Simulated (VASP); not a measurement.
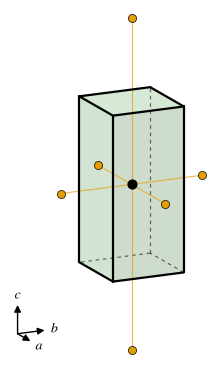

The Wigner–Seitz cell of the crystal's lattice, with lines to the lattice points that define its faces. Crystal: HfGeS, an entry of the Crystallography Open Database, as set up for an electronic-structure calculation. Symmetry computed with spglib at a tolerance of 0.002 Å; standard conventional cell.

a = 3.610 Å, b = 3.610 Å, c = 7.940 Å, α = 90.00°, β = 90.00°, γ = 90.00°; space group P4/nmm (No. 129, origin choice 1).

Question: Which of Fedorov's five parallelohedra is it?

Answer: A parallelepiped: 6 faces (6 with 4 edges), 12 edges, 8 vertices. Its volume is that of the primitive cell, 103.5 Å³.

Question: Which lattice vectors do the faces bisect?

Answer:
```json
{"example": "a", "length (Å)": "3.61", "faces": "4", "edges of each": "4", "area (Å²)": "28.7"}
{"example": "c", "length (Å)": "7.94", "faces": "2", "edges of each": "4", "area (Å²)": "13.0"}
```

Cost: the PBE single point behind this (6 atoms in its input) needed 66 s on one MPI rank of AMD EPYC 9R45 (Zen 5). Command: `mpirun -np 1 vasp_std > vasp.out`. The host was shared with other jobs.
